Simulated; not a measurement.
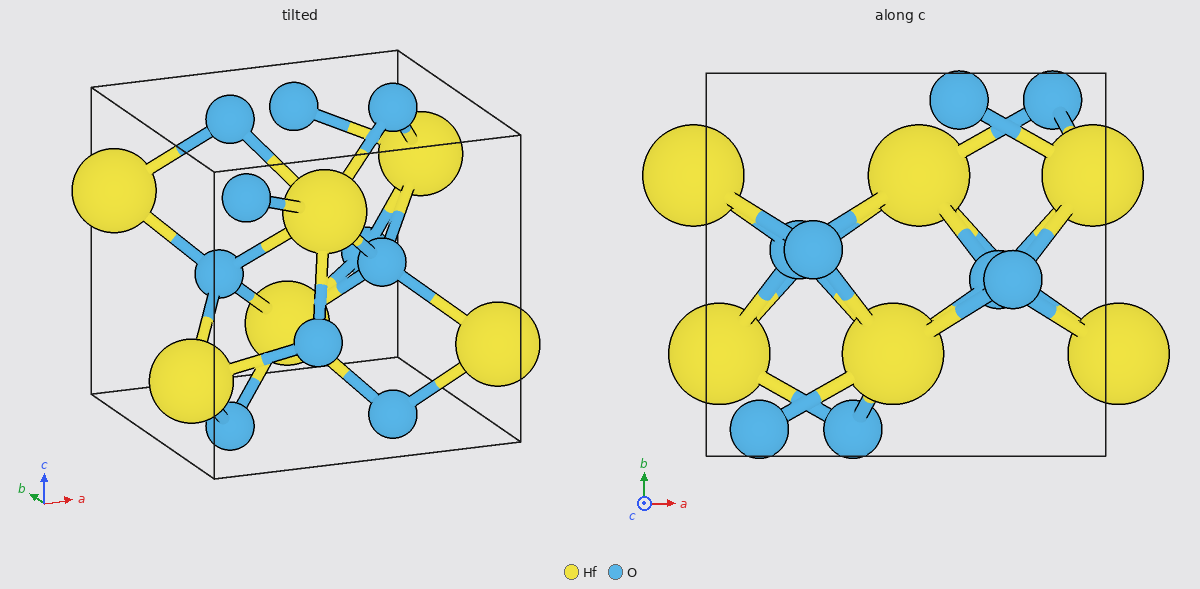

A ball-and-stick rendering, viewed slightly off an axis and along the c axis. The conventional unit cell is outlined; an atom on or near a face, edge or corner is repeated at each equivalent position.

HfO₂, space group Pca2_1 (No. 29), a = 5.247 Å, b = 5.030 Å, c = 5.059 Å, α = 90.00°, β = 90.00°, γ = 90.00°. It goes back to a structure listed in the Materials Project. Earlier steps of the study, as a rule a relaxation of our own, may have changed the cell and positions, so they can lie some per cent off the listed ones. It was run through an electronic-structure code as a DFT input.

This one geometry was computed with an electronic-structure code (DFT, plane waves, PAW) at five levels of theory: HSE06, PBE with spin-orbit coupling, PBE, PBE0 and r2SCAN. It was relaxed beforehand with r2SCAN.

Which level gives the highest pressure at this volume, and what does that say about its equilibrium volume?

Answer. Highest: PBE with spin-orbit coupling (5.5 GPa) and PBE (5.8 GPa), which points to the largest equilibrium volume. Lowest, with the smallest volume: HSE06 (-0.1 GPa), PBE0 (0.0 GPa) and r2SCAN (0.0 GPa). Levels within 0.5 GPa of each other can't be told apart.

How does the band gap change with the level of theory?

Answer. PBE with spin-orbit coupling: a gap of 4.38 eV, indirect; PBE: a gap of 4.44 eV, indirect; r2SCAN: a gap of 4.94 eV, indirect; HSE06: a gap of 6.08 eV, indirect; PBE0: a gap of 6.85 eV, indirect.

Collect the results in a table.

Answer.
| level | cutoff (eV) | k-mesh of the run's cell | gap (eV) | pressure (GPa) |
| --- | --- | --- | --- | --- |
| HSE06 | 420 | 4×4×4 | 6.08 | -0.1 |
| PBE with spin-orbit coupling | 420 | 6×6×6 | 4.38 | 5.5 |
| PBE | 420 | 6×6×6 | 4.44 | 5.8 |
| PBE0 | 420 | 4×4×4 | 6.85 | 0.0 |
| r2SCAN | 500 | 6×6×6 | 4.94 | 0.0 |

Gaps are taken on the k-mesh, the band path or extra points of each run.

Cost: 5 timed runs behind this (inputs of 12 atoms) needed 28 s to 2.3 min of wall time each (median 52 s), on one NVIDIA H100 GPU, with 2 threads of AMD EPYC 7R13 (Zen 3). For example: PBE band structure, 28 s; r2SCAN single point, 42 s; PBE0 single point, 2 min; HSE06 single point, 2.3 min. Each time covers all that its run computed. The hosts were shared with other jobs. The program was a development build.
